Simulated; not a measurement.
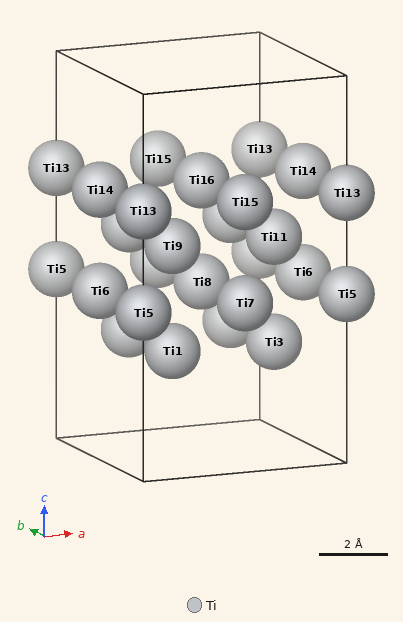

**Figure 1.** The structure as given in the input (spheres-only view of the cell of the calculation, with the vacuum cut short, seen slightly off an axis; atoms are numbered from 1 in the order of the input). An atom can appear more than once, as a periodic image.

Run report: Ti, single-point calculation

Ti (slab, 16 atoms in the cell), computed with DFT, PBE, plane waves, PAW, PAW set soft_1, no spin polarisation.

The structure derives from an entry of the Crystallography Open Database. Figures and captions count atoms from 1; the log counts them from 0 in places.

**What the program printed**
```
Engine: dft, aarch64-unknown-linux-gnu
Pseudopotentials: kind: paw
Pseudopotential: Ti, paw, valence charge 12, recommended cutoff 420 eV (normal), [file]
Functional definition: PBE
  parameter kappa = 0.804
  parameter beta = 0.06672455060314922
  exchange = pbe_x(kappa = kappa, mu = beta*pi^2/3)
  correlation = pbe_c(beta = beta)
Crystal: 16 atoms, lattice volume = 855.380 Å³
Basis set: ecut = 699.3326265218916 eV, 35891 PW (Γ), exchange–correlation on 120×120×360 points (8 copies of the dense FFT grid, shifted against one another)
Bands: 116, of which v1, the nominal top of the filled ones, is band 96 counted from 1 (95 counted from 0)
Symmetry: 32 space group operations
Space group: P4mm (ITA 99), of the structure as read, at distance tolerance 9.5e-5 Å
k-points: 6 of 16
Non-local potential: Ti, projectors of the file, l = 0: 3, l = 1: 2, l = 2: 3, l = 3: 1
PAW form: soft (Blöchl's): semilocal exchange-correlation on the pseudo side does not see the compensation charge
PAW one-centre angular grid: Ti, 590 points (default); XC on 64 Gauss nodes
Initial density: superposition of atomic densities (neutral atoms: chi_scale 0, normalization atom)
Initial wavefunctions: pseudopotential atomic-orbital guess
Functional: x = pbe(κ = 0.804, μ = 0.2195149727645171), c = pbe(β = 0.06672455060314922)
SCF iter   1: F=—  HF=-40009.539994 eV  |F-HF|=—  |Δ(HF+E_count)|=         —  Δρ=6.96e-2  dr2=2.85e2  ethr=3.10e-3  p=-0.000 e·Å  D=-1.83e-7 V/Å  ΔV_dip=0.00 eV  dr2_dipole=2.08e0  V_vac-E_F(+/−)=8.19/8.19 eV  ⟨swp⟩=8.8  Hψ=3148  notcnv=0
efield: sawtooth ramp at fractional position 0.7942 (placed from the atoms, in the widest stretch of the axis that holds none; the zero of the levels goes with the place), width 0.0400; the density the first Hamiltonian is built on has a dipole p = -0.000 e·Å; the dipole correction subtracts the counter field D = -1.83e-7 V/Å, which shifts the + side's vacuum level by +0.00 eV against the − side's; the planar-averaged density in the ramp window peaks in size at 2.9e-7 e/Å³
preconditioner: auto → LDOS  [metal: Δε(μ)=0.054 eV  Ē_g=2.908 eV  σ=0.100 eV  W_gap=0.29  n_scr=128 (ndim 8)  ℏωp=10.2 eV  f_vac=0.554  D(μ)=20.09/eV (n_scr^D=112)  β→1.0]
SCF iter   2: F=—  HF=-40009.144674 eV  |F-HF|=—  |Δ(HF+E_count)|=   3.95e-1  Δρ=1.10e-1  dr2=5.62e2  ethr=3.10e-3  p=-0.245 e·Å  D=-5.18e-2 V/Å  ΔV_dip=1.05 eV  dr2_dipole=1.57e0  V_vac-E_F(+/−)=1.36/0.31 eV  ⟨swp⟩=12.8  Hψ=4512  notcnv=0  defer=43
SCF iter   3: F=—  HF=-39985.959141 eV  |F-HF|=—  |Δ(HF+E_count)|=    2.32e1  Δρ=3.69e-2  dr2=4.92e1  ethr=3.10e-3  p=-0.055 e·Å  D=-1.15e-2 V/Å  ΔV_dip=0.23 eV  dr2_dipole=4.05e-1  V_vac-E_F(+/−)=3.59/3.36 eV  ⟨swp⟩=6.8  Hψ=2209  notcnv=0  defer=29
SCF iter   4: F=—  HF=-39985.156876 eV  |F-HF|=—  |Δ(HF+E_count)|=   8.02e-1  Δρ=1.09e-2  dr2=7.90e0  ethr=3.10e-3  p=0.013 e·Å  D=2.73e-3 V/Å  ΔV_dip=-0.06 eV  dr2_dipole=2.96e-1  V_vac-E_F(+/−)=4.40/4.45 eV  ⟨swp⟩=6.5  Hψ=1694  notcnv=0  defer=29
SCF iter   5: F=—  HF=-39984.770437 eV  |F-HF|=—  |Δ(HF+E_count)|=   3.86e-1  Δρ=4.29e-3  dr2=3.35e-1  ethr=3.10e-3  p=-0.020 e·Å  D=-4.17e-3 V/Å  ΔV_dip=0.08 eV  dr2_dipole=3.99e-2  V_vac-E_F(+/−)=3.58/3.50 eV  ⟨swp⟩=4.7  Hψ=984  notcnv=0  defer=25
SCF iter   6: F=—  HF=-39984.781464 eV  |F-HF|=—  |Δ(HF+E_count)|=   1.10e-2  Δρ=2.27e-3  dr2=1.84e-1  ethr=1.74e-4  p=-0.007 e·Å  D=-1.53e-3 V/Å  ΔV_dip=0.03 eV  dr2_dipole=1.27e-2  V_vac-E_F(+/−)=3.48/3.45 eV  ⟨swp⟩=3.0  Hψ=1201  notcnv=0  defer=25
SCF iter   7: F=—  HF=-39984.779231 eV  |F-HF|=—  |Δ(HF+E_count)|=   2.23e-3  Δρ=7.19e-4  dr2=2.45e-2  ethr=9.58e-5  p=-0.003 e·Å  D=-7.17e-4 V/Å  ΔV_dip=0.01 eV  dr2_dipole=8.56e-4  V_vac-E_F(+/−)=3.43/3.41 eV  ⟨swp⟩=2.0  Hψ=803  notcnv=0  defer=25
SCF iter   8: F=—  HF=-39984.776325 eV  |F-HF|=—  |Δ(HF+E_count)|=   2.91e-3  Δρ=3.99e-4  dr2=5.62e-3  ethr=1.28e-5  p=-0.003 e·Å  D=-5.36e-4 V/Å  ΔV_dip=0.01 eV  dr2_dipole=7.53e-4  V_vac-E_F(+/−)=3.35/3.33 eV  ⟨swp⟩=2.0  Hψ=855  notcnv=0  defer=25
SCF iter   9: F=—  HF=-39984.775889 eV  |F-HF|=—  |Δ(HF+E_count)|=   4.36e-4  Δρ=2.19e-4  dr2=2.21e-3  ethr=2.93e-6  p=-0.001 e·Å  D=-2.98e-4 V/Å  ΔV_dip=0.01 eV  dr2_dipole=7.40e-5  V_vac-E_F(+/−)=3.26/3.26 eV  ⟨swp⟩=2.7  Hψ=898  notcnv=0  defer=25
SCF iter  10: F=—  HF=-39984.775806 eV  |F-HF|=—  |Δ(HF+E_count)|=   8.25e-5  Δρ=6.09e-5  dr2=1.09e-4  ethr=1.15e-6  p=-0.001 e·Å  D=-3.05e-4 V/Å  ΔV_dip=0.01 eV  dr2_dipole=3.80e-5  V_vac-E_F(+/−)=3.25/3.25 eV  ⟨swp⟩=2.0  Hψ=846  notcnv=0  defer=25
SCF iter  11: F=—  HF=-39984.775786 eV  |F-HF|=—  |Δ(HF+E_count)|=   2.03e-5  Δρ=2.45e-5  dr2=7.57e-6  ethr=5.70e-8  p=-0.002 e·Å  D=-4.23e-4 V/Å  ΔV_dip=0.01 eV  dr2_dipole=2.93e-9  V_vac-E_F(+/−)=3.25/3.25 eV  ⟨swp⟩=2.7  Hψ=913  notcnv=0  defer=25
SCF iter  12: F=—  HF=-39984.775407 eV  |F-HF|=—  |Δ(HF+E_count)|=   3.79e-4  Δρ=8.71e-6  dr2=1.07e-6  ethr=3.94e-9  p=-0.002 e·Å  D=-4.63e-4 V/Å  ΔV_dip=0.01 eV  dr2_dipole=8.55e-8  V_vac-E_F(+/−)=3.25/3.24 eV  ⟨swp⟩=3.5  Hψ=1295  notcnv=0  defer=25
SCF iter  13: F=-39984.775407 eV  HF=-39984.775407 eV  |F-HF|=1.19e-9  |Δ(HF+E_count)|=   1.25e-7  Δρ=2.34e-6  dr2=7.19e-8  ethr=5.21e-11  p=-0.002 e·Å  D=-4.79e-4 V/Å  ΔV_dip=0.01 eV  dr2_dipole=1.06e-10  V_vac-E_F(+/−)=3.25/3.24 eV  ⟨swp⟩=20.8  Hψ=4446  notcnv=0
SCF 1 converged in 13 iterations: F = -39984.775407 eV  dr2 = 7.19e-8
  greatest PAW one-centre occupation: 0.999 electrons in one spin orbital (limit 2), on the Ti atom at site 3 (counted from 0), in its partial waves of l = 0
```

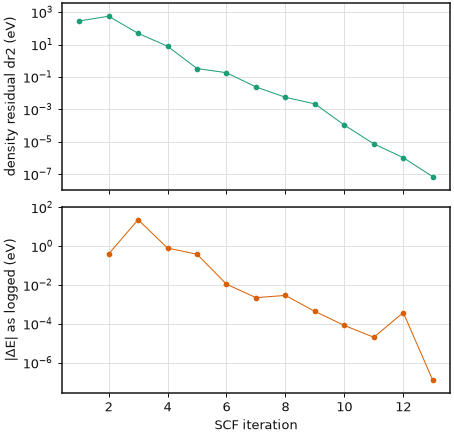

**Figure 2.** Convergence of the self-consistent field: density residual dr2 and size of the energy change against the SCF iteration. The residual falls almost steadily, with no more than small rises.

```
SCF converged after 13 iterations
Free energy (F): -39984.775407 eV
Harris-Foulkes:  -39984.775407 eV  (|F-HF|=1.19e-9)
Internal energy: -39984.620852 eV  (E = F + TS)
E sigma→0 (E₀):  -39984.698129 eV
Entropy (-TS):   -0.154555 eV (-9.660 meV/atom)
Fermi energy:    2.175317 eV
Dipole field:    D = -0.000472 V/Å  (p = -0.002232 e·Å, saw-weighted, corrected)
Work function:   Φ+ = 3.2540 eV   Φ− = 3.2445 eV
Levels:          The Fermi level and band energies are counted from a zero that moves with the ramp; work functions are not
--- Per-component energies (eV) ---
  E_band       = -4631.350292
  E_kinetic    = 4487.072431
  E_local      = -141889.755638  (includes V_loc(G=0)·N_el)
  E_nonlocal   = 976.318180
  E_hartree    = 68446.118192
  E_xc         = -1844.701283
  E_vxc        = -2308.406377  (∫ρ·V_xc dr)
  E_paw        = -16678.630307  (= ΣΔE_a)
  E_vpaw       = -2788.826435  (= ΣTr[D̂ρ^β])
  E_aug_tail   = -0.000249  (compensation charges beyond the density's cutoff)
  E_efield     = 0.000001  (sawtooth field / dipole correction)
  E_vefield    = 0.002624  (∫n·V_field dr)
  E_ewald      = 46518.957822
  E_smearing   = -0.154555  (= −TS)
  E_closure    = 0.000000  (closes the sum)
  Σ components = -39984.775407   (vs F -39984.775407, Δ=0.00e0)
--- Forces (eV/Å), atoms counted from 1 ---
  atom   1  Ti    -0.00000000     0.00000000     0.57170250
  atom   2  Ti    -0.00000000    -0.00000000     0.57170250
  atom   3  Ti     0.00000000     0.00000000     0.57170250
  atom   4  Ti     0.00000000     0.00000000     0.57170250
  atom   5  Ti    -0.00000000    -0.00000000    -0.53036554
  atom   6  Ti    -0.00000000    -0.00000000    -0.53036554
  atom   7  Ti    -0.00000000    -0.00000000    -0.53036554
  atom   8  Ti    -0.00000000    -0.00000000    -0.53036554
  atom   9  Ti     0.00000000    -0.00000000     0.02783899
  atom  10  Ti     0.00000000     0.00000000     0.02783899
  atom  11  Ti     0.00000000    -0.00000000     0.02783899
  atom  12  Ti     0.00000000     0.00000000     0.02783899
  atom  13  Ti    -0.00000000    -0.00000000    -0.06920879
  atom  14  Ti    -0.00000000     0.00000000    -0.06920879
  atom  15  Ti     0.00000000     0.00000000    -0.06920879
  atom  16  Ti     0.00000000    -0.00000000    -0.06920879
  max |Σ_I F_I| component: 1.31e-4 eV/Å
--- Band table (eV; the first three rows and the last of 6) ---
  k-point 0: bands = ["-54.8539", "-54.8398", "-54.8398", "-54.8299", "-54.7258", "-54.7083", "-54.7083", "-54.6982", "-54.1231", "-54.0828", "-54.0828", "-54.0721", "-53.9797", "-53.9797", "-53.9688", "-53.9479", "-31.2366", "-31.2366", "-31.2228", "-31.1855", "-31.1687", "-31.1687", "-31.1514", "-31.1514", "-31.1197", "-31.1197", "-31.0980", "-31.0613", "-31.0589", "-31.0589", "-31.0583", "-31.0583", "-31.0234", "-31.0234", "-30.9942", "-30.9942", "-30.9195", "-30.9195", "-30.8762", "-30.8762", "-30.5146", "-30.5146", "-30.5116", "-30.5116", "-30.4866", "-30.4830", "-30.4830", "-30.3759", "-30.3759", "-30.3756", "-30.3058", "-30.2939", "-30.2939", "-30.2061", "-30.1912", "-30.1912", "-30.1293", "-30.1293", "-30.1284", "-30.1284", "-30.1061", "-30.1061", "-30.0741", "-30.0741", "-3.0894", "-1.5289", "-0.2658", "-0.2658", "-0.2451", "-0.2451", "0.0409", "0.2513", "0.2569", "0.2609", "0.3177", "0.3177", "0.3183", "0.3263", "0.3263", "1.3008", "1.3036", "1.3374", "1.4867", "1.4867", "1.7920", "1.7920", "1.8068", "1.8068", "1.8184", "1.8184", "1.9610", "1.9610", "2.0040", "2.0040", "2.0407", "2.0407", "2.3786", "2.4932", "2.5326", "2.5326", "2.5348", "2.5348", "2.8727", "2.9495", "2.9495", "2.9697", "2.9697", "3.0882", "3.0882", "3.2088", "3.2156", "3.2156", "3.3744", "3.3744", "3.6664", "3.6664"]
  k-point 1: bands = ["-54.8518", "-54.8419", "-54.8384", "-54.8314", "-54.7233", "-54.7109", "-54.7068", "-54.6997", "-54.1182", "-54.0902", "-54.0812", "-54.0737", "-53.9781", "-53.9736", "-53.9704", "-53.9515", "-31.2342", "-31.2300", "-31.2244", "-31.1961", "-31.1617", "-31.1501", "-31.1494", "-31.1258", "-31.1168", "-31.1136", "-31.1015", "-31.0835", "-31.0563", "-31.0563", "-31.0439", "-31.0394", "-31.0235", "-31.0191", "-31.0169", "-30.9984", "-30.9422", "-30.9133", "-30.9027", "-30.8827", "-30.5229", "-30.5221", "-30.5108", "-30.5034", "-30.4891", "-30.4788", "-30.4753", "-30.4091", "-30.3689", "-30.3619", "-30.3158", "-30.3057", "-30.2793", "-30.1986", "-30.1821", "-30.1641", "-30.1340", "-30.1292", "-30.1258", "-30.1228", "-30.1106", "-30.1076", "-30.0882", "-30.0862", "-2.8325", "-1.3170", "-1.1121", "-0.2211", "-0.0671", "-0.0546", "0.1627", "0.3005", "0.3145", "0.3159", "0.3498", "0.4716", "0.4992", "0.5007", "0.5248", "1.3436", "1.3456", "1.3495", "1.3589", "1.3776", "1.4165", "1.6668", "1.6841", "1.8001", "1.8402", "1.8881", "1.8962", "1.9181", "1.9999", "2.0619", "2.0799", "2.1396", "2.2339", "2.3623", "2.4418", "2.4588", "2.5678", "2.6196", "2.7424", "2.7855", "2.9915", "3.0171", "3.0306", "3.0653", "3.1173", "3.1796", "3.2061", "3.2214", "3.3192", "3.3551", "3.3552", "3.4318"]
  k-point 2: bands = ["-54.8469", "-54.8469", "-54.8349", "-54.8349", "-54.7171", "-54.7171", "-54.7032", "-54.7032", "-54.1054", "-54.1054", "-54.0774", "-54.0774", "-53.9742", "-53.9742", "-53.9613", "-53.9613", "-31.2289", "-31.2289", "-31.2139", "-31.2139", "-31.1508", "-31.1508", "-31.1145", "-31.1145", "-31.1048", "-31.1048", "-31.0899", "-31.0899", "-31.0712", "-31.0712", "-31.0539", "-31.0539", "-31.0087", "-31.0087", "-30.9924", "-30.9924", "-30.9639", "-30.9639", "-30.8981", "-30.8981", "-30.5310", "-30.5310", "-30.5024", "-30.5024", "-30.4757", "-30.4757", "-30.4590", "-30.4590", "-30.3479", "-30.3479", "-30.3329", "-30.3329", "-30.2310", "-30.2310", "-30.1490", "-30.1490", "-30.1213", "-30.1213", "-30.1195", "-30.1195", "-30.1142", "-30.1142", "-30.1133", "-30.1133", "-2.1136", "-2.1136", "-0.7717", "-0.7717", "0.2930", "0.2930", "0.3032", "0.3032", "0.3065", "0.3065", "0.5171", "0.5171", "0.8803", "0.8803", "0.8812", "0.8812", "0.9553", "0.9553", "1.5076", "1.5076", "1.5097", "1.5097", "1.6644", "1.6644", "1.7155", "1.7155", "1.7458", "1.7458", "2.1188", "2.1188", "2.2536", "2.2536", "2.3451", "2.3451", "2.4097", "2.4097", "2.4530", "2.4530", "2.5155", "2.5155", "2.9644", "2.9644", "2.9883", "2.9883", "3.0764", "3.0764", "3.2174", "3.2174", "3.2966", "3.2966", "3.4088", "3.4088"]
  k-point 5: bands = ["-54.8409", "-54.8409", "-54.8409", "-54.8409", "-54.7102", "-54.7102", "-54.7102", "-54.7102", "-54.0923", "-54.0923", "-54.0923", "-54.0923", "-53.9669", "-53.9669", "-53.9669", "-53.9669", "-31.2197", "-31.2197", "-31.2197", "-31.2197", "-31.1082", "-31.1082", "-31.1082", "-31.1082", "-31.0863", "-31.0863", "-31.0863", "-31.0863", "-31.0739", "-31.0739", "-31.0739", "-31.0739", "-30.9885", "-30.9885", "-30.9885", "-30.9885", "-30.9705", "-30.9705", "-30.9705", "-30.9705", "-30.5074", "-30.5074", "-30.5074", "-30.5074", "-30.4458", "-30.4458", "-30.4458", "-30.4458", "-30.3823", "-30.3823", "-30.3823", "-30.3823", "-30.1918", "-30.1918", "-30.1918", "-30.1918", "-30.1298", "-30.1298", "-30.1298", "-30.1298", "-30.0908", "-30.0908", "-30.0908", "-30.0908", "-1.2546", "-1.2546", "-1.2546", "-1.2546", "0.0645", "0.0645", "0.0645", "0.0645", "1.0212", "1.0212", "1.0212", "1.0212", "1.0646", "1.0646", "1.0646", "1.0646", "1.1444", "1.1444", "1.1444", "1.1444", "1.4656", "1.4656", "1.4656", "1.4656", "1.5788", "1.5788", "1.5788", "1.5788", "2.0273", "2.0273", "2.0273", "2.0273", "2.1468", "2.1468", "2.1468", "2.1468", "2.3667", "2.3667", "2.3667", "2.3667", "2.8198", "2.8198", "2.8198", "2.8198", "2.9406", "2.9406", "2.9406", "2.9406", "3.0480", "3.0480", "3.0480", "3.0480"]
```

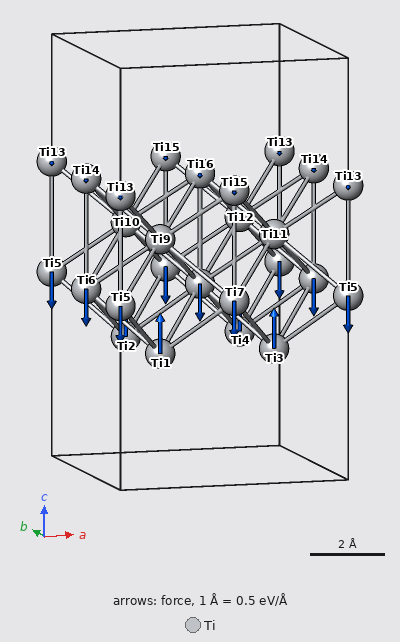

**Figure 3.** Forces on the atoms as blue arrows (ball-and-stick view of the cell of the calculation, with the vacuum cut short, seen slightly off an axis; atoms are numbered from 1 in the order of the input); the smallest are left out. The largest act on Ti1, Ti2, Ti3, Ti4 (0.57 eV/Å); Ti5, Ti6, Ti7, Ti8 (0.53 eV/Å). The geometry is not a stationary point of this energy.

The run was set up as follows.

**The input**
```yaml
crystal:
  lattice:
    - [6.5106718526, 0.0, 0.0]
    - [0.0, 6.5106718526, 0.0]
    - [0.0, 0.0, 20.1793673972]
  atoms:
    - { symbol: Ti, position: [0.25, 0.25, 0.1982222694] }
    - { symbol: Ti, position: [0.25, 0.75, 0.1982222694] }
    - { symbol: Ti, position: [0.75, 0.25, 0.1982222694] }
    - { symbol: Ti, position: [0.75, 0.75, 0.1982222694] }
    - { symbol: Ti, position: [0.0, 0.0, 0.2788822788] }
    - { symbol: Ti, position: [0.0, 0.5, 0.2788822788] }
    - { symbol: Ti, position: [0.5, 0.0, 0.2788822788] }
    - { symbol: Ti, position: [0.5, 0.5, 0.2788822788] }
    - { symbol: Ti, position: [0.25, 0.25, 0.3551865244] }
    - { symbol: Ti, position: [0.25, 0.75, 0.3551865244] }
    - { symbol: Ti, position: [0.75, 0.25, 0.3551865244] }
    - { symbol: Ti, position: [0.75, 0.75, 0.3551865244] }
    - { symbol: Ti, position: [0.0, 0.0, 0.4301109755] }
    - { symbol: Ti, position: [0.0, 0.5, 0.4301109755] }
    - { symbol: Ti, position: [0.5, 0.0, 0.4301109755] }
    - { symbol: Ti, position: [0.5, 0.5, 0.4301109755] }
basis:
  ecutwfc: "51.4 Ry"
kpoints:
  mp_grid: { grid: [4, 4, 1] }
hamiltonian:
  xc: pbe
  pseudopotentials: { kind: paw, paw: { folder: soft_1 } }
scf:
  occupations: { method: gaussian, width: 0.1 }
output:
  forces: true
  eigenvalues: true
efield:
  axis: 3
  dipole_correction: true
  ramp_width: 0.04
```

Command:
```bash
dft run input.yaml --threads 4 --pin off --max-ram 12288MiB --backend cpu --events-out ev --progress --plain --runs-dir out
```

**Summary**

- outcome: converged
- electrons treated: 192
- free energy: −39984.7754 eV
- Fermi energy: 2.175 eV
- gap on the k-point mesh: none (metallic)
- largest force (length of the vector): 0.572 eV/Å
- hardware: 4 threads of Arm Neoverse N1, 24 GiB of memory available, shared host
- wall time: 93 s (CPU time 5.5 min)
- peak memory: 3.7 GiB

**Notes**

Settings noted for this run: basis.ecutwfc set to 51.4 Ry (from 420).
